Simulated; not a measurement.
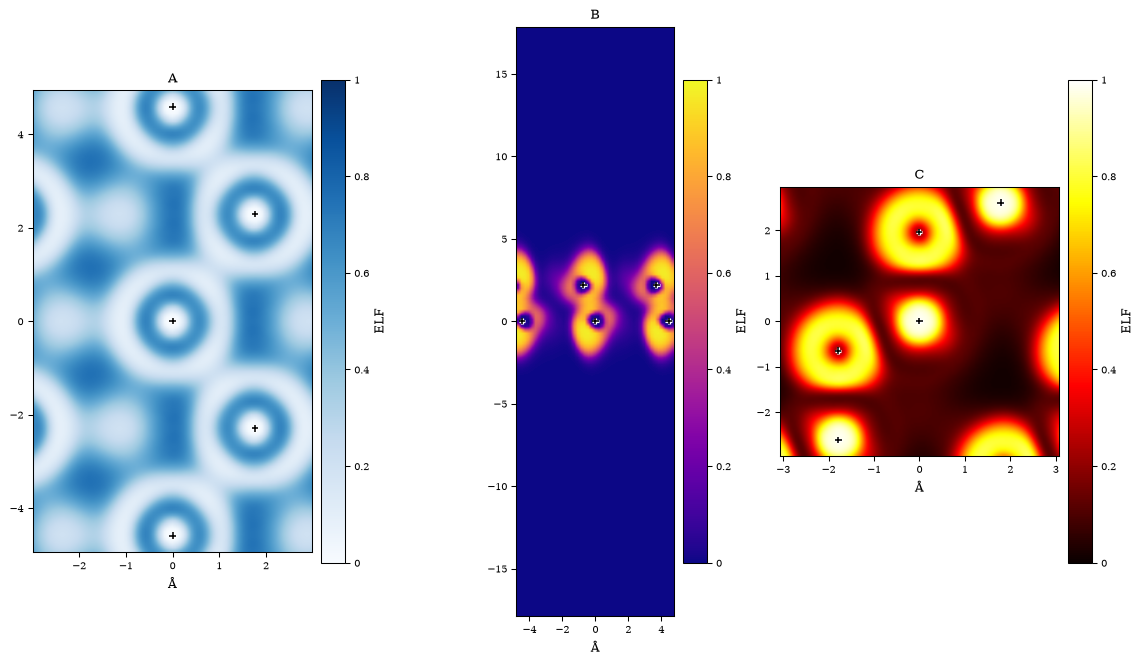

The ELF of 3 systems, each on a plane through atoms (crosses mark nuclei in the plane).

Computed with DFT PBEsol, scalar-relativistic, plane waves, PAW.

System 1: CoO, the (11̄0) plane of the calculation cell. Space group R3m; a cell that goes back to a database of computed crystals (as listed there, or changed since), not necessarily the ambient phase; computed pressure about −8 GPa in this cell; spin-polarised.

```
CELL_PARAMETERS angstrom
1.60222 0.92504 5.13294
-1.60222 0.92504 5.13294
0.00000 -1.85008 5.13294
ATOMIC_POSITIONS crystal
Co 0.99949 0.99949 0.99949
Co 0.49949 0.49949 0.49949
O 0.37550 0.37550 0.37550
O 0.87553 0.87553 0.87553
```

System 2: P, the (101̄) plane of the conventional cell. Space group P1; a structure from a database of computed crystals, not necessarily the ambient phase; changed on purpose from its base cell (atom 1 (P) moved -0.120 A along Cartesian [1 1 0]); not relaxed (largest force 1.2 eV/Å).

System 3: Ti, the (100) plane of the conventional cell. Space group Cmcm; changed on purpose from its base cell (strain +0.0525 x Voigt [0, 1, 0, 0, 0, 0], atoms carried along); computed pressure about −5 GPa in this cell; computed without spin polarisation.

```yaml
crystal:
  lattice:
    - [2.90044, 0.00000, 0.00000]
    - [0.00000, 5.28745, 0.00000]
    - [0.00000, 0.00000, 4.59099]
  atoms:
    - { symbol: Ti, position: [0.00000, 0.33333, 0.25000] }
    - { symbol: Ti, position: [0.50000, 0.83333, 0.25000] }
    - { symbol: Ti, position: [0.50000, 0.16667, 0.75000] }
    - { symbol: Ti, position: [0.00000, 0.66667, 0.75000] }
```

### Match each panel to its system.

Panel A is system 3, Ti: the plane holds Ti. Ti–Ti (2.89 Å): the ELF is about 0.20 at the midpoint: no shared electron pair shows on this line. Panel B is system 2, P: the plane holds P. Panel C is system 1, CoO: the plane holds Co and O. Co–O (1.91 Å): the ELF peaks at about 0.85 in the valence shell of O, 0.6 Å from its nucleus, and is about 0.20 at the midpoint; no shared electron pair shows on this line.

Time and hardware: 3 timed runs behind this (PBEsol single point; inputs of 2 to 4 atoms) took 16 s to 4.8 min of wall time each, on one thread of various Intel Xeon processors. Launch command: `dft run input.yaml --threads 1 --pin off --max-ram 2560MiB --backend cpu --events-out ev --progress --plain --runs-dir out`. The hosts were shared, and the program was a development build.
